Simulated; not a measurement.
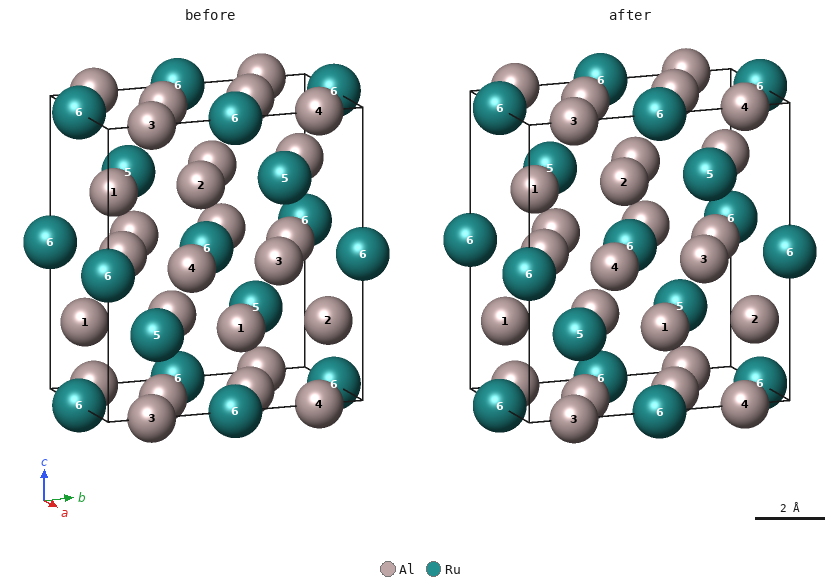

Left: crystalline Al2Ru (set up in Fddd). Right: the same structure after one change, at the same scale. Style: spheres-only. Shown: the conventional cell (4 times the calculation's cell), slightly off an axis. Lengths and directions refer to the drawn axes.

Computed with an electronic-structure code, DFT r2SCAN, scalar-relativistic, plane waves, PAW. Settings: plane-wave cutoff 500 eV; k-point mesh 10 × 10 × 10; occupations gaussian; smearing width 0.01 eV; no spin polarisation.

**Which change leads from the left to the right?**

The volume is changed by +6.0 %. The cell's shape and the atoms are relaxed at that volume.

**What does the change do?**

Cell: a 4.707 → 4.800 Å (+2.0 %), b 7.979 → 8.162 Å (+2.3 %), c 8.783 → 8.924 Å (+1.6 %). Volume +6.0 %. The largest moves relative to the cell, 0.008 Å, are those of Al1, Al2, Al3 and Al4. Al2 goes along +b. Ru stays in place. Among the bonded contacts that change: Al–Al 2.728 → 2.806 Å, Al–Ru 2.720 → 2.780 Å, Al–Ru 2.625 → 2.678 Å, Al–Al 2.597 → 2.646 Å. The space group stays Fddd (No. 70). Energy change: +25.5 meV per atom. Pressure: 0.0 GPa before, −9.4 GPa after. The gap on the k-mesh goes from 0.18 to 0.15 eV.

Wall times with 6 atoms in the input: r2SCAN cell relaxation, 75 s; r2SCAN fixed-volume relaxation, 95 s. They ran on one thread of Intel Xeon 6975P-C (Granite Rapids). Each time covers all that its run computed. The hosts were shared, so the times are rough. The program was a development build.
